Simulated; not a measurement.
## Mending a single-point calculation on ZrS$_{2}$

System: ZrS$_{2}$ (P-3m1, 3 atoms in the cell).
Method of the first run: DFT, PBE, dispersion d3bj, plane waves, PAW.

The structure derives from an entry of the Crystallography Open Database. Text and figures count atoms from 1; the logs count them from 0 in places.

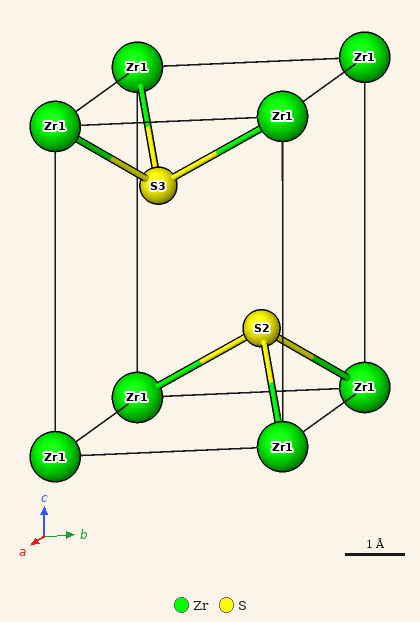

Figure 1. The structure (ball-and-stick view of the cell of the calculation, seen slightly off an axis; atoms are numbered from 1 in the order of the input). Near neighbours in the crystal (not all of them lie inside the picture): Zr has 6 S at 2.69 Å; S has 3 Zr at 2.69 Å.

**Input, the first run**
```yaml
crystal:
  lattice:
    - [3.9203989638, 0.0, 0.0]
    - [-1.9601994819, 3.3951650956, 0.0]
    - [0.0, 0.0, 5.85]
  atoms:
    - { symbol: Zr, position: [0.0, 0.0, 0.0] }
    - { symbol: S, position: [0.3333333333, 0.6666666667, 0.2492] }
    - { symbol: S, position: [0.6666666667, 0.3333333333, 0.7508] }
basis:
  ecutwfc: 420
kpoints:
  mp_grid: { grid: [12, 12, 6] }
hamiltonian:
  xc: pbe
  dispersion: d3bj
scf:
  occupations: { method: gaussian, width: 0.05 }
  max_iter: "yes please"
output:
  forces: true
  eigenvalues: true
  stress: true
```

Command:
```bash
dft run input.yaml --threads 1 --pin off --max-ram 2560MiB --backend cpu --events-out ev --progress --plain --runs-dir out
```

Hardware: 1 thread of AMD EPYC (Zen 3), 189 GiB of memory available, shared host.

**Output (the first run)**
```
Error: YAML parse error: error: line 19 column 13: invalid u64
  --> <input>:19:13
   |
17 | scf:
18 |   occupations: { method: gaussian, width: 0.05 }
19 |   max_iter: "yes please"
   |             ^ invalid u64
20 | output:
21 |   forces: true
   |
```

> What should be changed in this input?

The input was spoiled on purpose: a value of the wrong type. The program refused the input: “YAML parse error: error: line 19 column 13: invalid u64 --> <input>:19:13 | 17 | scf: 18 | occupations: { method: gaussian, width: 0.05 } 19 | max_iter: "yes please" | ^ invalid u64 20 | output: 21 | forces: true |”

A run of the same system that converges differs from this input as follows (lines with − go, lines with + come):
```diff
-  max_iter: "yes please"
```

**Output, shortened to warnings, some set-up lines, iterations and results (the second run)**
```
Basis set: ecut = 420 eV, 1519 PW (Γ), exchange–correlation on 54×54×80 points (8 copies of the dense FFT grid, shifted against one another)
Symmetry: 12 space group operations
k-points: 100 of 864
Initial density: superposition of atomic densities (neutral atoms: chi_scale 0, normalization atom), corrected by the library's trained network
[...]
SCF iter   1: F=—  HF=-5993.159157 eV  |F-HF|=—  |Δ(HF+E_count)|=         —  Δρ=1.62e-3  dr2=3.79e-3  ethr=1.77e-3  ⟨swp⟩=5.3  Hψ=8408  notcnv=0
SCF iter   2: F=—  HF=-5993.158404 eV  |F-HF|=—  |Δ(HF+E_count)|=   7.53e-4  Δρ=7.95e-4  dr2=5.40e-4  ethr=1.58e-5  ⟨swp⟩=1.3  Hψ=2641  notcnv=0
SCF iter   3: F=—  HF=-5993.158450 eV  |F-HF|=—  |Δ(HF+E_count)|=   4.55e-5  Δρ=2.93e-4  dr2=9.14e-5  ethr=2.25e-6  ⟨swp⟩=2.0  Hψ=2198  notcnv=0
SCF iter   4: F=—  HF=-5993.158521 eV  |F-HF|=—  |Δ(HF+E_count)|=   7.17e-5  Δρ=7.54e-5  dr2=6.58e-6  ethr=3.81e-7  ⟨swp⟩=2.0  Hψ=2225  notcnv=0
SCF iter   5: F=—  HF=-5993.158526 eV  |F-HF|=—  |Δ(HF+E_count)|=   4.50e-6  Δρ=1.84e-5  dr2=5.21e-7  ethr=2.74e-8  ⟨swp⟩=2.0  Hψ=2330  notcnv=0
SCF iter   6: F=-5993.158526 eV  HF=-5993.158526 eV  |F-HF|=4.46e-8  |Δ(HF+E_count)|=   5.27e-7  Δρ=4.72e-6  dr2=3.01e-8  ethr=4.17e-10  ⟨swp⟩=5.4  Hψ=7126  notcnv=0
SCF 1 converged in 6 iterations: F = -5993.158526 eV  dr2 = 3.01e-8
SCF converged after 6 iterations
Free energy (F): -5993.158526 eV
Harris-Foulkes:  -5993.158526 eV  (|F-HF|=4.46e-8)
Internal energy: -5993.158526 eV  (E = F + TS)
E sigma→0 (E₀):  -5993.158526 eV
Fermi energy:    6.246473 eV
--- Per-component energies (eV) ---
  E_band       = -200.564276
  E_kinetic    = 537.409303
  E_local      = -1313.622471  (includes V_loc(G=0)·N_el)
  E_nonlocal   = 134.278510
  E_hartree    = 446.295689
  E_xc         = -353.490194
  E_vxc        = -362.427296  (∫ρ·V_xc dr)
  E_paw        = -4153.405472  (= ΣΔE_a)
  E_vpaw       = -88.795237  (= ΣTr[D̂ρ^β])
  E_aug_tail   = 0.000026  (compensation charges beyond the density's cutoff)
  E_ewald      = -1289.719240
  E_disp       = -0.904678  (pairwise vdW)
  E_smearing   = -0.000000  (= −TS)
  E_closure    = -0.000000  (closes the sum)
  Σ components = -5993.158526   (vs F -5993.158526, Δ=0.00e0)
--- Forces (eV/Å), atoms counted from 1 ---
  atom   1  Zr    -0.00000000    -0.00000000     0.00000000
  atom   2  S     -0.00000000     0.00000000    -1.10266875
  atom   3  S     -0.00000000    -0.00000000     1.10266875
  max |Σ_I F_I| component: 2.22e-16 eV/Å
--- Stress (GPa, compression-positive) ---
      -13.210410       0.000000       0.000000
        0.000000     -13.210410      -0.000000
        0.000000      -0.000000      -7.257091
  P = ⅓ Tr σ = -11.2260 GPa (-112.260 kbar)
```

**The two runs side by side**

```tsv
quantity	the first run	the second run
outcome	refused	converged
free energy per atom (eV)	–	−1997.7195
gap on the mesh (eV)	–	0.86
pressure (GPa)	–	−11.23
volume per atom (Å³)	–	25.96
largest force (eV/Å)	–	1.103
SCF iterations	–	6
irreducible k-points	–	100
plane waves at Γ	–	1519
```

Notes on the second run: The cell is under a tension of 11.2 GPa at this level, so it is not at its volume of zero pressure.
